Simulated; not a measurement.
**Geometry relaxation, with input and output: MoS$_{2}$ (part 2 of 2)**

The same run, continued: MoS$_{2}$ (P6₃/mmc, 6 atoms in the cell); DFT HSE06, scalar-relativistic, plane waves, PAW, no spin polarisation; cutoff 420 eV, 12×12×2 k-mesh, Gaussian smearing of 0.02 eV. The structure derives from a Materials Project entry.

Geometry of the input (Å; fractional positions):
```
3.1491  0.0000  0.0000
-1.5745  2.7272  0.0000
0.0000  0.0000  14.0644
Mo 0.6667  0.3333  0.2500
Mo 0.3333  0.6667  0.7500
S  0.6667  0.3333  0.6399
S  0.3333  0.6667  0.3601
S  0.6667  0.3333  0.8601
S  0.3333  0.6667  0.1399
```

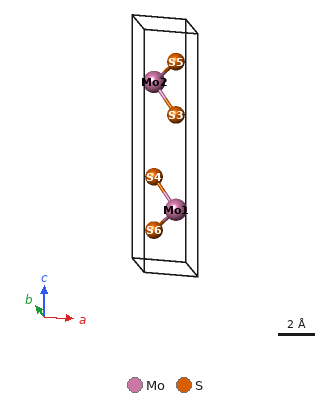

Figure 1. The geometry at step 2 of the log (ball-and-stick view of the cell of the calculation, seen slightly off an axis; atoms are numbered from 1 in the order of the input).

### Output, continued
```
relax step   4: F+E_penalty+E_count = -13531.67952169 eV  Δ(F+E_penalty+E_count) = -6.031e-5 eV  max|allowed force component| = 1.120e-3 eV/Å  Δτ_max = 0.0041 Å  P = +0.014 GPa  Ω = 121.330 Å³  energy of the carried Pulay correction = -6.299e-5 eV  (16 SCF iters, accepted)
SCF 14 stopped early in 8 iterations: F = -13531.679767 eV  dr2 = 2.35e-6
SCF 15 converged in 8 iterations: F = -13531.679617 eV  dr2 = 6.42e-12
SCF 16 converged in 3 iterations: F = -13531.679618 eV  dr2 = 3.81e-11
relax step   5: F+E_penalty+E_count = -13531.67961758 eV  Δ(F+E_penalty+E_count) = -9.589e-5 eV  max|allowed force component| = 1.199e-3 eV/Å  Δτ_max = 0.0106 Å  P = +0.006 GPa  Ω = 122.167 Å³  energy of the carried Pulay correction = -1.602e-4 eV  (19 SCF iters, accepted)
SCF 17 stopped early in 8 iterations: F = -13531.679832 eV  dr2 = 4.03e-6
SCF 18 converged in 8 iterations: F = -13531.679597 eV  dr2 = 8.55e-12
SCF 19 converged in 4 iterations: F = -13531.679597 eV  dr2 = 2.52e-11
relax step   6: F+E_penalty+E_count = -13531.67959675 eV  Δ(F+E_penalty+E_count) = +2.084e-5 eV  max|allowed force component| = 3.450e-3 eV/Å  Δτ_max = 0.0136 Å  P = +0.020 GPa  Ω = 123.242 Å³  energy of the carried Pulay correction = -2.841e-4 eV  (20 SCF iters, accepted)
SCF 20 stopped early in 8 iterations: F = -13531.679585 eV  dr2 = 2.03e-7
SCF 21 converged in 6 iterations: F = -13531.679574 eV  dr2 = 6.73e-12
SCF 22 converged in 2 iterations: F = -13531.679574 eV  dr2 = 1.95e-11
relax step   7: F+E_penalty+E_count = -13531.67957385 eV  Δ(F+E_penalty+E_count) = +2.289e-5 eV  max|allowed force component| = 1.865e-3 eV/Å  Δτ_max = 0.0030 Å  P = +0.010 GPa  Ω = 123.491 Å³  energy of the carried Pulay correction = -3.126e-4 eV  (16 SCF iters, accepted)
Basis set: ecut = 420 eV, 2401 PW (Γ), exchange–correlation on 48×48×200 points (8 copies of the dense FFT grid, shifted against one another)
Exchange kernel: α = 0.2500, screened, ω = 0.2079 Å⁻¹, Wigner–Seitz truncation, v(0) = 1046.9300 eV·Å³, q-mesh 12×12×2, nearest image of the exchange supercell L = 28.73 Å, pair-density grid 15×15×64, without the augmentation charges, whose exchange is taken in its separable form by FFT convolution over the k-point mesh (sized by the pseudopotential files, 20×20×100 at the most), smooth part of the exact exchange by density-matrix convolution
Frozen-core exchange: fock
iter 1 solved again at ethr=1.45e-10 eV; its pass at ethr=1.00e-1 eV (dr2=7.54e-8 eV) is discarded
SCF iter   1: F=—  HF=-13531.679832 eV  |F-HF|=—  |Δ(HF+E_count)|=         —  Δρ=6.21e-5  dr2=2.71e-7  ethr=1.45e-10  ⟨swp⟩=19.6  Hψ=9387  notcnv=29
preconditioner: auto → none  [insulator: Δε(μ)=2.205 eV  Ē_g=10.297 eV  σ=0.020 eV  W_gap=1.00  n_scr=28 (ndim 8)  ℏωp=20.0 eV  f_vac=0.163  D(μ)=0.00/eV (n_scr^D=0)]
SCF iter   2: F=—  HF=-13531.679894 eV  |F-HF|=—  |Δ(HF+E_count)|=   6.13e-5  Δρ=3.07e-5  dr2=7.98e-8  ethr=1.45e-10  ⟨swp⟩=3.2  Hψ=2987  notcnv=0
SCF iter   3: F=—  HF=-13531.679914 eV  |F-HF|=—  |Δ(HF+E_count)|=   2.06e-5  Δρ=2.79e-6  dr2=1.54e-8  ethr=1.06e-10  ⟨swp⟩=3.2  Hψ=3043  notcnv=0
SCF iter   4: F=—  HF=-13531.679914 eV  |F-HF|=—  |Δ(HF+E_count)|=   5.75e-8  Δρ=1.32e-6  dr2=1.76e-9  ethr=2.87e-11  ⟨swp⟩=4.0  Hψ=3199  notcnv=0  defer=134
SCF iter   5: F=—  HF=-13531.679914 eV  |F-HF|=—  |Δ(HF+E_count)|=   2.67e-8  Δρ=4.21e-7  dr2=8.59e-10  ethr=3.36e-12  ⟨swp⟩=4.7  Hψ=3277  notcnv=0  defer=134
iter 6 solved again at ethr=1.00e-12 eV; its pass at ethr=1.63e-12 eV (dr2=2.58e-11 eV) is discarded
SCF iter   6: F=-13531.679917 eV  HF=-13531.679914 eV  |F-HF|=2.29e-6  |Δ(HF+E_count)|=  2.26e-10  Δρ=1.49e-7  dr2=3.65e-11  ethr=1.00e-12  ⟨swp⟩=2.0  Hψ=4883  notcnv=0
SCF 23 converged in 6 iterations: F = -13531.679917 eV  dr2 = 3.65e-11
  Residual-converged pass: ⟨swp⟩=3.1  Hψ=2442  notcnv=0  max |occ|·‖R‖ = 1.6e-7 eV (tolerance 1.6e-7 eV)  dr2=3.34e-11  dr2_onsite=1.50e-12  max |Δocc| = 0.0e0
hybrid outer 1: dexx = +3.559e-7 eV, tail = 4.23e-9 eV
Exchange kernel: α = 0.2500, screened, ω = 0.2079 Å⁻¹, Wigner–Seitz truncation, v(0) = 1046.9300 eV·Å³, q-mesh 12×12×2, nearest image of the exchange supercell L = 28.73 Å, pair-density grid 15×15×64, without the augmentation charges, whose exchange is taken in its separable form by FFT convolution over the k-point mesh (sized by the pseudopotential files, 20×20×100 at the most), smooth part of the exact exchange by density-matrix convolution
Frozen-core exchange: fock
SCF iter   1: F=—  HF=-13531.679917 eV  |F-HF|=—  |Δ(HF+E_count)|=         —  Δρ=9.16e-7  dr2=1.36e-9  ethr=4.07e-11  ⟨swp⟩=12.0  Hψ=4793  notcnv=0
preconditioner: auto → none  [insulator: Δε(μ)=1.997 eV  Ē_g=9.213 eV  σ=0.020 eV  W_gap=1.00  n_scr=28 (ndim 8)  ℏωp=20.0 eV  f_vac=0.163  D(μ)=0.00/eV (n_scr^D=0)]
SCF iter   2: F=—  HF=-13531.679917 eV  |F-HF|=—  |Δ(HF+E_count)|=   7.53e-9  Δρ=6.17e-7  dr2=1.71e-10  ethr=2.34e-12  ⟨swp⟩=3.4  Hψ=2595  notcnv=0
SCF iter   3: F=-13531.679917 eV  HF=-13531.679917 eV  |F-HF|=7.77e-10  |Δ(HF+E_count)|=   8.03e-9  Δρ=1.74e-7  dr2=1.44e-11  ethr=1.00e-12  ⟨swp⟩=3.0  Hψ=2386  notcnv=0
SCF 24 converged in 3 iterations: F = -13531.679917 eV  dr2 = 1.44e-11
  Residual-converged pass: ⟨swp⟩=3.9  Hψ=2954  notcnv=0  max |occ|·‖R‖ = 1.6e-7 eV (tolerance 1.6e-7 eV)  dr2=1.26e-11  dr2_onsite=3.98e-13  max |Δocc| = 0.0e0
hybrid outer 2: dexx = +3.388e-10 eV, tail = 4.72e-11 eV, Δε = 3.73e-5 eV (about 6.95e-7 eV left of the loop's levels), ΔF = 1.18e-5 eV/Å (tail 4.74e-5)
relax step   8: F+E_penalty+E_count = -13531.67991702 eV  Δ(F+E_penalty+E_count) = -3.432e-4 eV  max|allowed force component| = 1.832e-3 eV/Å  Δτ_max = 0.0000 Å  P = +0.010 GPa  Ω = 123.491 Å³  stress off target by 1.71e-2 GPa  SCF on the basis re-selected at this cell (its energy is not comparable with the rows above)  (9 SCF iters)
```

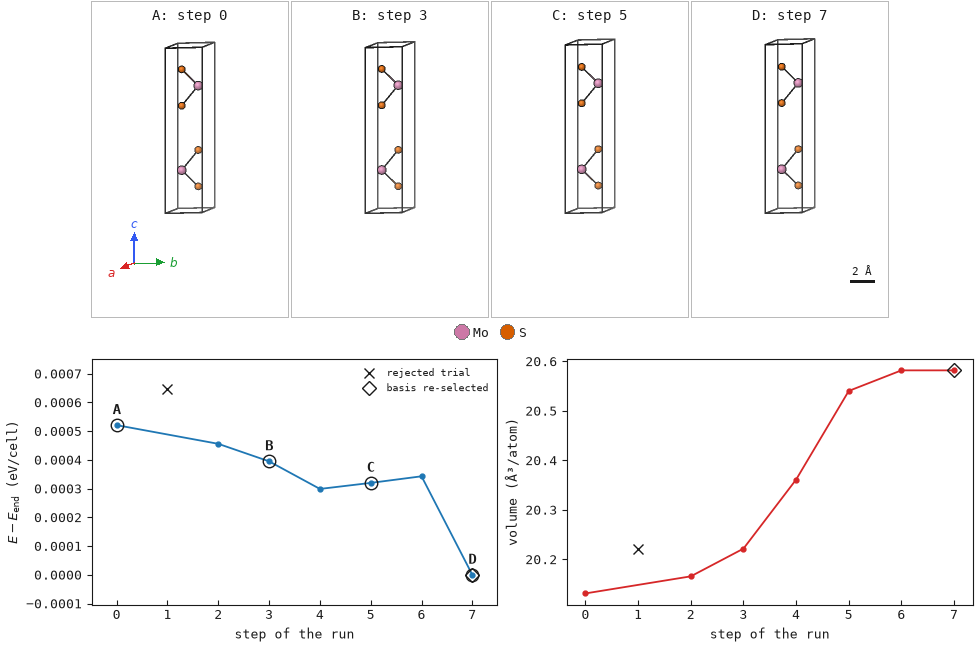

Figure 2. Frames of the relaxation (ball-and-stick view of the cell of the calculation, seen slightly off an axis) above the curves, on which the letters mark them (the first geometry is step 0 here and step 1 in the log).

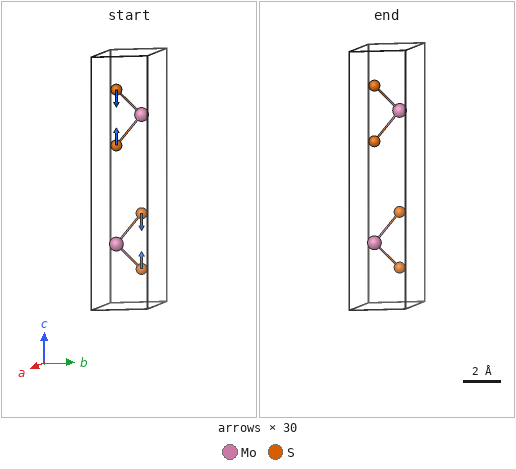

Figure 3. Before (left) and after (right) the relaxation, at one scale (ball-and-stick view of the cell of the calculation, seen slightly off an axis). The blue arrows give the displacements (without the part carried along by the change of the cell), magnified 30 times. The largest moves relative to the cell, 0.034 Å, are those of S3, S4, S5 and S6. Mo stays in place. The volume changes by +2.2 %, with a = b 3.149 → 3.151 Å (0.0 %), c 14.064 → 14.366 Å (+2.1 %). The space group stays P6_3/mmc (No. 194). Over 6 geometry steps the energy falls by 0.2 meV per cell of the calculation. Largest force component: 0.0027 eV/Å at the start, 0.0018 eV/Å at the end. The pressure goes from 0.10 to 0.01 GPa. The line search rejected the trial step at point 1 (counted from 0) and went back. A last SCF at the same geometry on a re-selected plane-wave basis shifts the energy by −0.3 meV per cell of the calculation. (Atoms are counted from 1 in the order of the input.)

```
basis re-selected at this cell: Δ(F+E_penalty+E_count) = -3.432e-4 eV, ΔP = +0.000 GPa vs the last step (what re-selecting the basis moved, of the pressure what is left beyond the Pulay correction that the steps carried, after the strain that the cell walked since its last selection, with what the two solves' SCF thresholds leave and, on support functions, any second-order correction that the steps lacked; it is no measure of the basis error at this ecutwfc). The dense FFT grid was sized anew with the basis: this SCF ran on 24×24×100 points, the steps before it on 24×24×96, so part of this shift can come from that change (see relax.cell in the input reference). This SCF's stress stands 1.71e-2 GPa from its target on what of the cell is left free (relax.cell.stress_tol is 5.00e-2 GPa) and its largest allowed force component is 1.83e-3 eV/Å (relax.f_tol is 5.00e-3 eV/Å): within both
hybrid SCF converged: 2 outer / 9 inner (+0 warm-up), last move |dexx| = 3.39e-10 eV, tail = 4.72e-11 eV
Stability not checked: this state was not tested for a lower state beside it, because the functional holds exact exchange (a hybrid, or Hartree-Fock), whose exchange loop this test does not read (fock_operator; see scf.lower_state_search)
Free energy (F): -13531.679917 eV
Frozen-core exchange: fock
Harris-Foulkes:  -13531.679917 eV  (|F-HF|=7.77e-10)
Internal energy: -13531.679917 eV  (E = F + TS)
E sigma→0 (E₀):  -13531.679917 eV
Fermi energy:    8.895180 eV
--- Per-component energies (eV) ---
  E_band       = -516.738713
  E_kinetic    = 1310.731956
  E_local      = -5534.540499  (includes V_loc(G=0)·N_el)
  E_nonlocal   = 394.164440
  E_hartree    = 2255.397755
  E_xc         = -607.758941
  E_vxc        = -647.289448  (∫ρ·V_xc dr)
  E_exx        = -129.090976  (= α·E_x^exact, valence–valence)
  E_paw        = -8827.985131  (= ΣΔE_a)
  E_vpaw       = -292.418913  (= ΣTr[D̂ρ^β])
  E_aug_tail   = 0.000078  (compensation charges beyond the density's cutoff)
  E_ewald      = -2391.346716
  E_core_change = -1.251883  (= ΣΔE_core)
  E_smearing   = -0.000000  (= −TS)
  E_closure    = 0.000000  (closes the sum)
  Σ components = -13531.679917   (vs F -13531.679917, Δ=0.00e0)
--- Forces (eV/Å), atoms counted from 1 ---
  atom   1  Mo     0.00000000    -0.00000000     0.00000000
  atom   2  Mo     0.00000000     0.00000000    -0.00000000
  atom   3  S      0.00000000    -0.00000000    -0.00183221
  atom   4  S     -0.00000000     0.00000000     0.00183221
  atom   5  S     -0.00000000    -0.00000000     0.00183221
  atom   6  S     -0.00000000     0.00000000    -0.00183221
  max |Σ_I F_I| component: 6.94e-18 eV/Å
--- Stress (GPa, compression-positive) ---
        0.006663      -0.000000      -0.000000
       -0.000000       0.006663      -0.000000
       -0.000000      -0.000000       0.017069
  P = ⅓ Tr σ = 0.0101 GPa (0.101 kbar)
--- Band table (eV; the first three rows and the last of 38) ---
  k-point 0: bands = ["-57.1481", "-57.1481", "-29.9087", "-29.9087", "-29.6243", "-29.6243", "-29.6243", "-29.6243", "-8.2045", "-8.1721", "-6.6842", "-6.6237", "1.0206", "1.2626", "4.5645", "4.5645", "4.5656", "4.5656", "5.1608", "5.9375", "5.9471", "5.9471", "5.9510", "5.9510", "7.3686", "7.8967", "11.2835", "11.2835", "11.2867", "11.2867", "11.5628", "11.5628"]
  k-point 1: bands = ["-57.1481", "-57.1481", "-29.9087", "-29.9087", "-29.6243", "-29.6243", "-29.6243", "-29.6243", "-8.1885", "-8.1885", "-6.6537", "-6.6537", "1.1366", "1.1366", "4.5650", "4.5650", "4.5650", "4.5650", "5.5083", "5.5083", "5.9491", "5.9491", "5.9491", "5.9491", "7.6793", "7.6793", "11.2850", "11.2850", "11.2850", "11.2850", "11.5728", "11.5728"]
  k-point 2: bands = ["-57.1447", "-57.1447", "-29.9019", "-29.9019", "-29.6591", "-29.6591", "-29.6321", "-29.6321", "-8.0851", "-8.0528", "-6.6370", "-6.5786", "1.1576", "1.3987", "4.3063", "4.3081", "4.6915", "4.6931", "4.7869", "5.1969", "5.7563", "5.7607", "6.1446", "6.4727", "7.3417", "7.7878", "11.1305", "11.1664", "11.2005", "11.3195", "11.4201", "11.4435"]
  k-point 37: bands = ["-57.0899", "-57.0899", "-29.9942", "-29.9942", "-29.9528", "-29.9528", "-29.7932", "-29.7932", "-5.6915", "-5.6915", "-5.6523", "-5.6523", "1.4093", "1.4093", "2.3134", "2.3134", "2.9874", "2.9874", "3.5132", "3.5132", "4.3369", "4.3369", "5.1018", "5.1018", "7.6714", "7.6714", "9.8937", "9.8937", "11.5944", "11.5944", "12.1801", "12.1801"]
--- Relaxed structure (7 steps of the walk, 6 accepted, 1 SCFs on fresh bases) ---
  F+E_penalty+E_count = -13531.67991702 eV   max|allowed force component| = 1.832e-3 eV/Å   (the final SCF, on the basis selected at the relaxed cell)
  cell:  # Å, volume = 123.4911 Å³
    - [3.1505058835069346, 2.8446515026443307e-9, -7.77053153508457e-34]
    - [-1.575252944217008, 2.7284181284670175, -6.740225332745813e-34]
    - [-3.4704549451665994e-33, -5.4796657028946315e-33, 14.36628439495555]
  atoms:
    - { symbol: Mo, position: [0.6666666666666665, 0.33333333333333326, 0.24999999999999992] }
    - { symbol: Mo, position: [0.3333333333333333, 0.6666666666666665, 0.7499999999999998] }
    - { symbol: S, position: [0.6666666666666665, 0.33333333333333326, 0.642286884005642] }
    - { symbol: S, position: [0.3333333333333333, 0.6666666666666665, 0.3577131159943576] }
    - { symbol: S, position: [0.6666666666666665, 0.33333333333333326, 0.8577131159943574] }
    - { symbol: S, position: [0.3333333333333333, 0.6666666666666665, 0.14228688400564224] }
```

### Trajectory as extended XYZ (Å, eV, eV/Å), 8 frames, from step=1 to step=8
```
6
Lattice="3.1491 0.0000 0.0000 -1.5745 2.7272 0.0000 0.0000 0.0000 14.0644" Properties=species:S:1:pos:R:3:forces:R:3 step=1 energy=-13531.67940 pressure_GPa=0.10
Mo    1.5745    0.9091    3.5161    0.0000   0.0000   0.0000
Mo    0.0000    1.8181   10.5483    0.0000   0.0000   0.0000
S     1.5745    0.9091    9.0003    0.0000   0.0000   0.0027
S     0.0000    1.8181    5.0641    0.0000   0.0000  -0.0027
S     1.5745    0.9091   12.0963    0.0000   0.0000  -0.0027
S     0.0000    1.8181    1.9681    0.0000   0.0000   0.0027
6
Lattice="3.1534 0.0000 0.0000 -1.5767 2.7310 0.0000 0.0000 0.0000 14.0881" Properties=species:S:1:pos:R:3:forces:R:3 step=2 energy=-13531.67927 pressure_GPa=-0.05 accepted=F
Mo    1.5767    0.9103    3.5220    0.0000   0.0000   0.0000
Mo    0.0000    1.8206   10.5661    0.0000   0.0000   0.0000
S     1.5767    0.9103    9.0205    0.0000   0.0000  -0.0198
S     0.0000    1.8206    5.0676    0.0000   0.0000   0.0198
S     1.5767    0.9103   12.1116    0.0000   0.0000   0.0198
S     0.0000    1.8206    1.9765    0.0000   0.0000  -0.0198
6
Lattice="3.1505 0.0000 0.0000 -1.5752 2.7284 0.0000 0.0000 0.0000 14.0760" Properties=species:S:1:pos:R:3:forces:R:3 step=3 energy=-13531.67946 pressure_GPa=0.03
Mo    1.5752    0.9095    3.5190    0.0000   0.0000   0.0000
Mo    0.0000    1.8189   10.5570    0.0000   0.0000   0.0000
S     1.5752    0.9095    9.0095    0.0000   0.0000   0.0004
S     0.0000    1.8189    5.0665    0.0000   0.0000  -0.0004
S     1.5752    0.9095   12.1045    0.0000   0.0000  -0.0004
S     0.0000    1.8189    1.9715    0.0000   0.0000   0.0004
6
Lattice="3.1508 0.0000 0.0000 -1.5754 2.7287 0.0000 0.0000 0.0000 14.1122" Properties=species:S:1:pos:R:3:forces:R:3 step=4 energy=-13531.67952 pressure_GPa=0.01
Mo    1.5754    0.9096    3.5281    0.0000   0.0000   0.0000
Mo    0.0000    1.8191   10.5842    0.0000   0.0000   0.0000
S     1.5754    0.9096    9.0369    0.0000   0.0000  -0.0011
S     0.0000    1.8191    5.0754    0.0000   0.0000   0.0011
S     1.5754    0.9096   12.1315    0.0000   0.0000   0.0011
S     0.0000    1.8191    1.9808    0.0000   0.0000  -0.0011
6
Lattice="3.1506 0.0000 0.0000 -1.5753 2.7285 0.0000 0.0000 0.0000 14.2116" Properties=species:S:1:pos:R:3:forces:R:3 step=5 energy=-13531.67962 pressure_GPa=0.01
Mo    1.5753    0.9095    3.5529    0.0000   0.0000   0.0000
Mo    0.0000    1.8190   10.6587    0.0000   0.0000   0.0000
S     1.5753    0.9095    9.1112    0.0000   0.0000   0.0012
S     0.0000    1.8190    5.1004    0.0000   0.0000  -0.0012
S     1.5753    0.9095   12.2062    0.0000   0.0000  -0.0012
S     0.0000    1.8190    2.0054    0.0000   0.0000   0.0012
6
Lattice="3.1505 0.0000 0.0000 -1.5752 2.7284 0.0000 0.0000 0.0000 14.3374" Properties=species:S:1:pos:R:3:forces:R:3 step=6 energy=-13531.67960 pressure_GPa=0.02
Mo    1.5752    0.9095    3.5844    0.0000   0.0000   0.0000
Mo    0.0000    1.8189   10.7531    0.0000   0.0000   0.0000
S     1.5752    0.9095    9.2057    0.0000   0.0000  -0.0034
S     0.0000    1.8189    5.1317    0.0000   0.0000   0.0034
S     1.5752    0.9095   12.3004    0.0000   0.0000   0.0034
S     0.0000    1.8189    2.0370    0.0000   0.0000  -0.0034
6
Lattice="3.1505 0.0000 0.0000 -1.5753 2.7284 0.0000 0.0000 0.0000 14.3663" Properties=species:S:1:pos:R:3:forces:R:3 step=7 energy=-13531.67957 pressure_GPa=0.01
Mo    1.5753    0.9095    3.5916    0.0000   0.0000   0.0000
Mo    0.0000    1.8189   10.7747    0.0000   0.0000   0.0000
S     1.5753    0.9095    9.2273    0.0000   0.0000  -0.0019
S     0.0000    1.8189    5.1390    0.0000   0.0000   0.0019
S     1.5753    0.9095   12.3222    0.0000   0.0000   0.0019
S     0.0000    1.8189    2.0441    0.0000   0.0000  -0.0019
6
Lattice="3.1505 0.0000 0.0000 -1.5753 2.7284 0.0000 0.0000 0.0000 14.3663" Properties=species:S:1:pos:R:3:forces:R:3 step=8 energy=-13531.67992 pressure_GPa=0.01
Mo    1.5753    0.9095    3.5916    0.0000   0.0000   0.0000
Mo    0.0000    1.8189   10.7747    0.0000   0.0000   0.0000
S     1.5753    0.9095    9.2273    0.0000   0.0000  -0.0018
S     0.0000    1.8189    5.1390    0.0000   0.0000   0.0018
S     1.5753    0.9095   12.3222    0.0000   0.0000   0.0018
S     0.0000    1.8189    2.0441    0.0000   0.0000  -0.0018
```

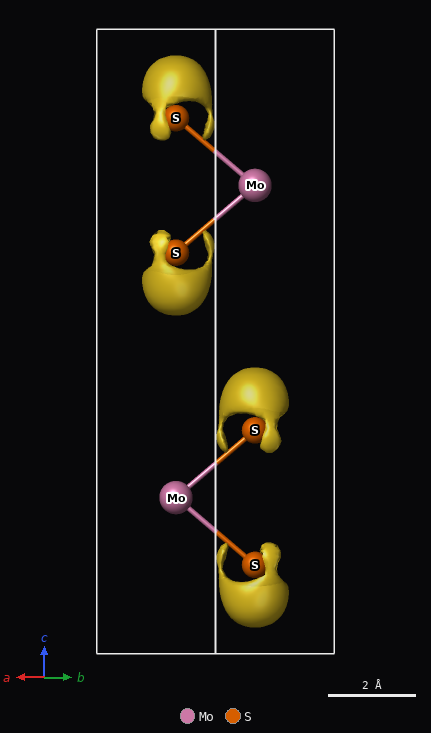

Figure 4. Isosurface of the electron localisation function at 0.85 (yellow), seen along [110]. Only the valence region is drawn (cores and ρ < 0.01 e/Å³ removed). Sticks mark near contacts. The outline is the cell set on symmetry axes. Values along some short contacts: Mo–S (2.39 Å): the ELF is about 0.50 at the midpoint. The plotted fields are those of the smooth pseudo-waves, so they aren't physical inside the PAW spheres.

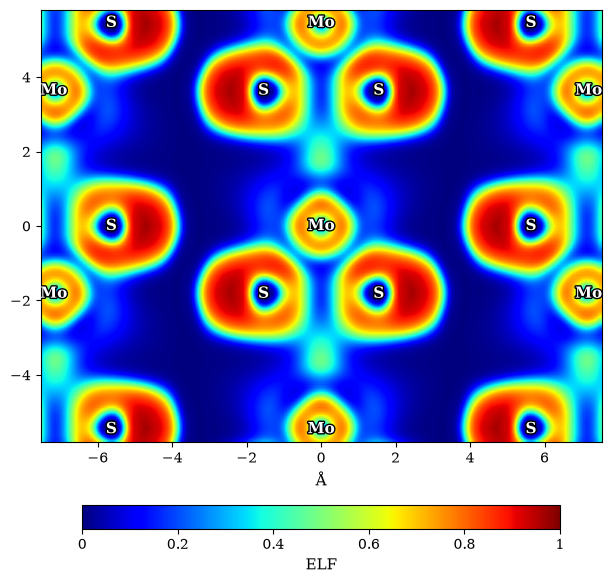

Figure 5. ELF on the (110) plane of the conventional cell. Atoms in the plane: Mo and S. Mo–S (2.39 Å): the ELF is about 0.50 at the midpoint. The strong features right at Mo lie inside the PAW spheres (semicore, d or f shells) and say nothing about bonding.

The HSE06 cell relaxation behind this (6 atoms in its input) took 16 min of wall time on 8 threads of AMD EPYC (Zen 3), with a peak memory of 6.3 GiB. The command was `dft run input.yaml --threads 8 --pin off --max-ram 20480MiB --backend cpu --events-out ev --progress --plain --runs-dir out`. The host was shared with other jobs. The program was a development build.
